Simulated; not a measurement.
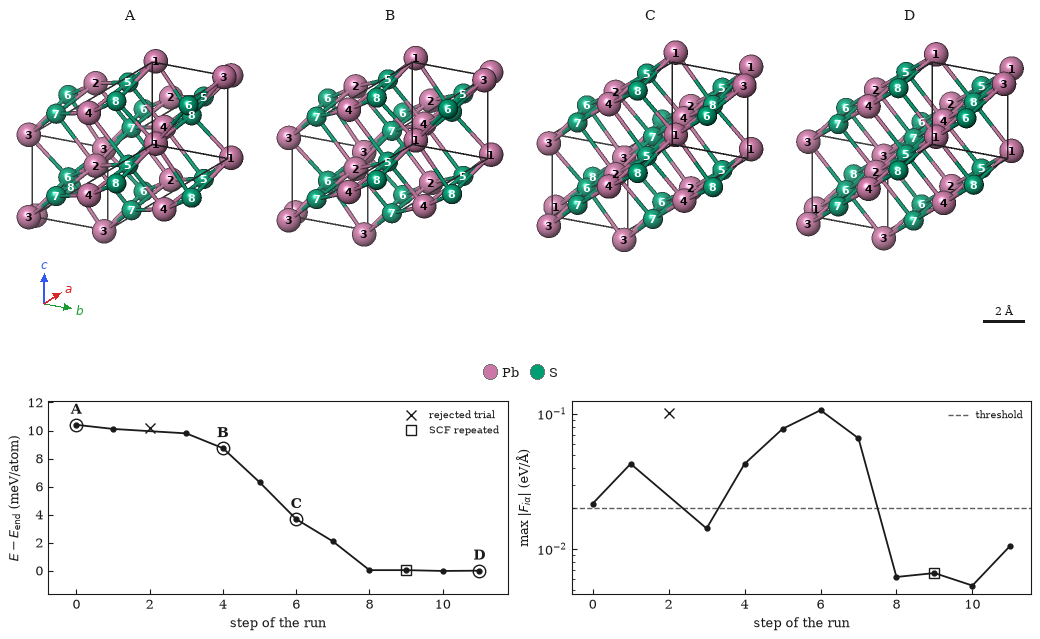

Frames of a relaxation of a crystal of PbS (set up in Pnma), marked on the history of the run. The picture is a ball-and-stick view of the cell of the calculation, seen from a free direction.

Method: DFT, r2SCAN, plane-wave PAW, default files, scalar-relativistic. (plane-wave cutoff 500 eV; k-point mesh 3 × 8 × 8; occupations fermi dirac; smearing width 0.01 eV; no spin polarisation; atoms relaxed in a fixed cell; force threshold 0.02 eV/Å; at most 60 steps)

Question: What happens along the run?

Answer: The largest moves, 0.64 Å, are those of S5, S6, S7 and S8. S5 goes in a general direction near +c. Largest moves by element: S 0.64 Å, Pb 0.35 Å. The lattice vectors keep their values. Among the contacts that change: Pb1–S6 3.416 → 3.020 Å, Pb1–S5 2.750 → 2.994 Å, Pb1–S8 3.188 → 2.993 Å, Pb1–S8 (another image) 2.843 → 3.017 Å. Among the angles between lasting bonds that change: Pb2–S6–Pb3 97.0° → 89.9°, Pb3–S6–Pb3 96.0° → 88.9°, S7–Pb2–S7 96.0° → 88.9°. The space group stays Pnma (No. 62). The energy falls by 10.4 meV per atom in 9 accepted moves (11 points after the start). The largest force component goes from 0.022 to 0.011 eV/Å. The line search rejected the trial step at point 2 of the run, counted from 0. 1 step only repeated the SCF at the same geometry. The forces were under the threshold at step 3 (counted from 0), but the run went on from there. Cost: 28 min on 1 thread of Arm Neoverse N1, on a shared host, peak memory 1.3 GiB. From step 0 to 4: S atoms move most (0.17 Å), energy −1.7 meV per atom. From step 4 to 6: S atoms move most (0.35 Å), energy −5.1 meV per atom. From step 6 to 11: S atoms move most (0.13 Å), energy −3.7 meV per atom.

```csv
step,"E − E(0), meV/atom","largest force component, eV/Å",note
0,0.00,0.0217,
1,-0.29,0.0427,
2,-0.26,0.1010,rejected
3,-0.61,0.0142,
4,-1.67,0.0426,
5,-4.10,0.0773,
6,-6.73,0.1063,
7,-8.31,0.0659,
8,-10.37,0.0062,
9,-10.37,0.0066,"same geometry, SCF repeated"
10,-10.43,0.0054,
11,-10.41,0.0106,
```
